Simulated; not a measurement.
The structure in question:

```
CELL_PARAMETERS angstrom
3.30472 0.00000 0.00000
0.00000 3.30472 0.00000
0.00000 0.00000 3.30472
ATOMIC_POSITIONS crystal
Ta 0.00000 0.00000 0.00000
Ta 0.50000 0.50000 0.50000
```

> What would you see if this were drawn?

The element is tantalum. Its lattice is body-centred cubic, its space group Im-3m (No. 229). The prototype is body-centred cubic (W type). The cell holds two atoms. The coordination shell of Ta holds eight Ta in a cubic arrangement at 2.86 Å. Some metal-metal contacts may not be counted. The bonds build a three-dimensional framework.

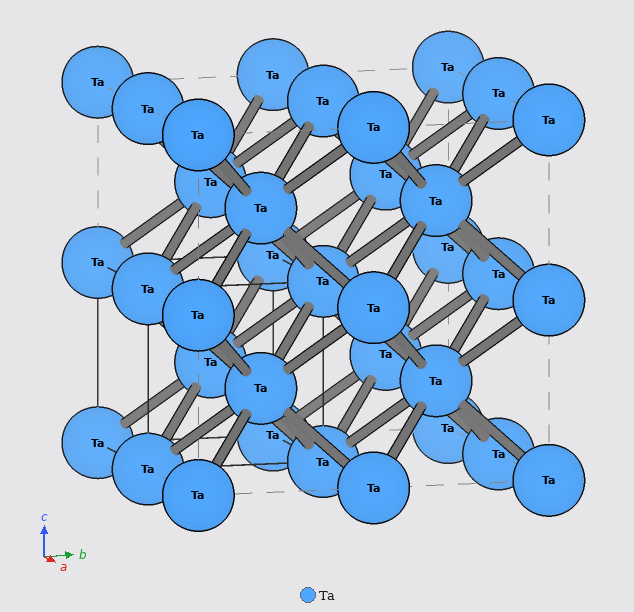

The crystal in a ball-and-stick representation, seen slightly off an axis. Shown are 2×2×2 repeats of the conventional unit cell, one of them outlined in solid lines.

Starting structure: a structure listed in the Materials Project. The geometry was optimised with DFT r2SCAN, scalar-relativistic, plane waves, PAW.

The r2SCAN cell relaxation behind this took 44 s of wall time on one thread (processor not recorded). The program was a development build.
